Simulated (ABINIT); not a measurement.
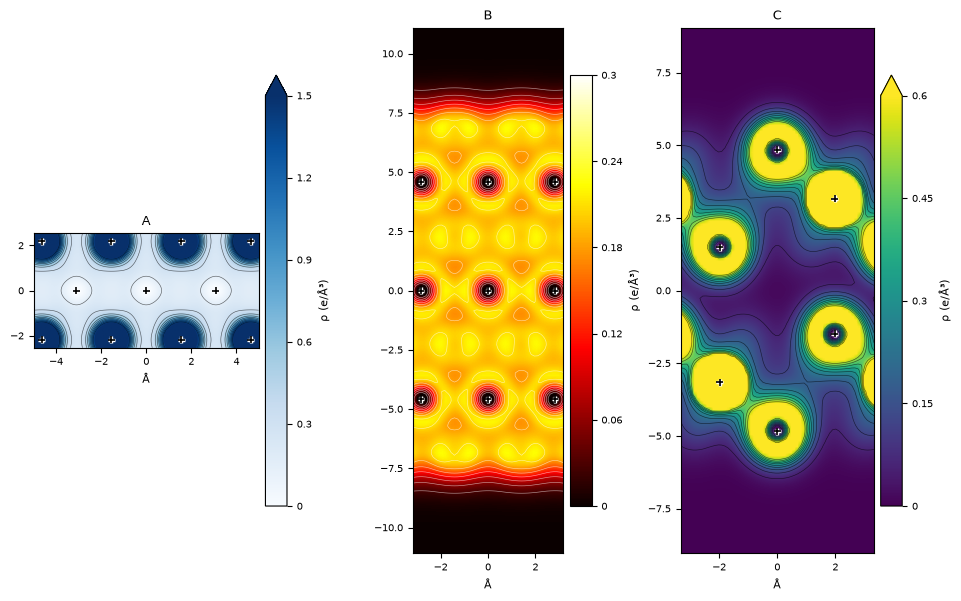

The valence electron density of 3 systems, each on a plane through atoms (crosses mark nuclei in the plane).

These are results of Kohn-Sham DFT of a periodic cell, PBE, JTH PAW PBE v2.0 (ABINIT), not measurements.

System 1: Al (slab), the (010) plane of the calculation cell, a cut from vacuum to vacuum. 

```cif
data_structure
_symmetry_space_group_name_H-M 'P 1'
_symmetry_Int_Tables_number 1
_cell_length_a 2.8271
_cell_length_b 2.8271
_cell_length_c 28.7790
_cell_angle_alpha 90.000
_cell_angle_beta 90.000
_cell_angle_gamma 120.000
_cell_volume 199.20
loop_
_atom_site_label
_atom_site_type_symbol
_atom_site_fract_x
_atom_site_fract_y
_atom_site_fract_z
_atom_site_occupancy
Al1 Al 0.33333 0.66667 0.26061 1
Al2 Al 0.00000 0.00000 0.34040 1
Al3 Al 0.66667 0.33333 0.42020 1
Al4 Al 0.00000 0.00000 0.50000 1
Al5 Al 0.33333 0.66667 0.57980 1
Al6 Al 0.00000 0.00000 0.65960 1
Al7 Al 0.66667 0.33333 0.73939 1
```

System 2: TaSe2 (slab), the (110) plane of the calculation cell, a cut from vacuum to vacuum. 

```
CELL_PARAMETERS angstrom
3.43700 0.00000 0.00000
-1.71850 2.97653 0.00000
0.00000 0.00000 24.60500
ATOMIC_POSITIONS crystal
Se 0.00000 0.00000 0.30325
Ta 0.66667 0.33333 0.37152
Se 0.33333 0.66667 0.43946
Se 0.66667 0.33333 0.56054
Ta 0.33333 0.66667 0.62848
Se 0.00000 0.00000 0.69675
```

System 3: AlPt, the (011̄) plane of the conventional cell. Space group Pm-3m; a structure from a database of computed crystals, not necessarily the ambient phase.

Q: Match each panel to its system.

A: Panel A is system 3, AlPt: the plane holds Pt and Al. Al–Pt (2.68 Å): the density is about 0.34 e/Å³ at the midpoint. Panel B is system 1, Al: the plane holds Al. Al–Al (2.83 Å): the density is about 0.21 e/Å³ at the midpoint. Panel C is system 2, TaSe2: the plane holds Se and Ta. Ta–Se (2.60 Å): ρ at the midpoint is about 0.46 e/Å³.

Run times: 3 timed runs behind this took 9.8 to 86 s of wall time each, on 1 to 4 threads or MPI ranks of Arm Neoverse V2 or Intel Xeon 6975P-C (Granite Rapids). For example: PBE single point, 9.8 s on one thread. Launch command of the longest: `mpirun --bind-to none -np 4 abinit run.abi > log 2>&1`. The hosts were shared with other jobs, which can slow a run.
